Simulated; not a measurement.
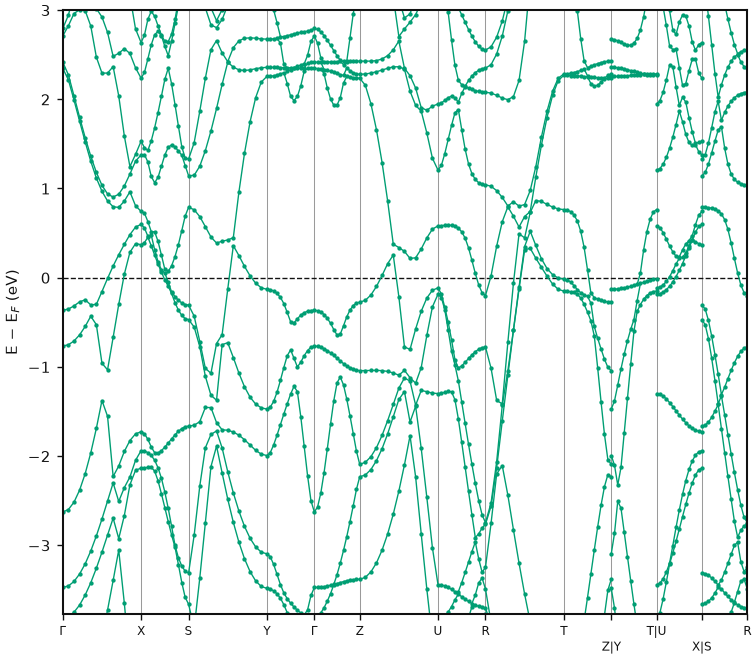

Band structure. Energies are counted from the Fermi level.

Which of these calculations gave it?
A. ScF₃, space group Pm-3m (No. 221), 4 atoms in the cell, relaxed with r2SCAN (cubic a = 4.030 Å); PBE
B. TiAl₃, space group Pmm2 (No. 25), 4 atoms in the cell (a = 2.84 Å, b = 4.68 Å, c = 4.90 Å, α = 90.00°, β = 90.00°, γ = 90.00°); PBEsol
C. zincblende ZnS, space group F-43m, 2 atoms in the primitive cell (cubic a = 5.404 Å); r2SCAN0

B. A metal: bands cross the Fermi level along this path. At Z the nearest levels lie 0.27 eV below and 2.24 eV above the Fermi level. A primitive orthorhombic lattice: the path Γ–X–S–Y–Γ–Z–U–R–T–Z|Y–T|U–X|S–R runs through the special points of its Brillouin zone.

Computed with an electronic-structure code: PBEsol, built-in PAW, no spin polarisation, no spin-orbit coupling, 9×6×6 k mesh, 420 eV cutoff, Fermi-Dirac smearing of 0.05 eV.

The PAW data sets were made with another functional. The cell comes from a database of computed structures, and whether it is the stable form of this composition wasn't checked. Bands are joined in order of energy, so crossings between the computed points show as kinks or gaps. In reduced coordinates of the cell that was run, X is (0.5, 0, 0), S is (0.5, 0.5, 0), Y is (0, 0.5, 0), Z is (0, 0, 0.5), U is (0.5, 0, 0.5), R is (0.5, 0.5, 0.5) and T is (0, 0.5, 0.5).

Wall times: PBE band structure (4 atoms), 1.4 s on 2 threads of Arm Neoverse V2; PBEsol band structure (4 atoms), 23 s on 2 threads of Arm Neoverse N1; r2SCAN0 band structure (2 atoms), 4.9 min on 2 threads of Intel Xeon at 2.7 GHz. The times give a sense of scale, and aren't a controlled comparison. The hosts were shared with other jobs. The program was a development build.
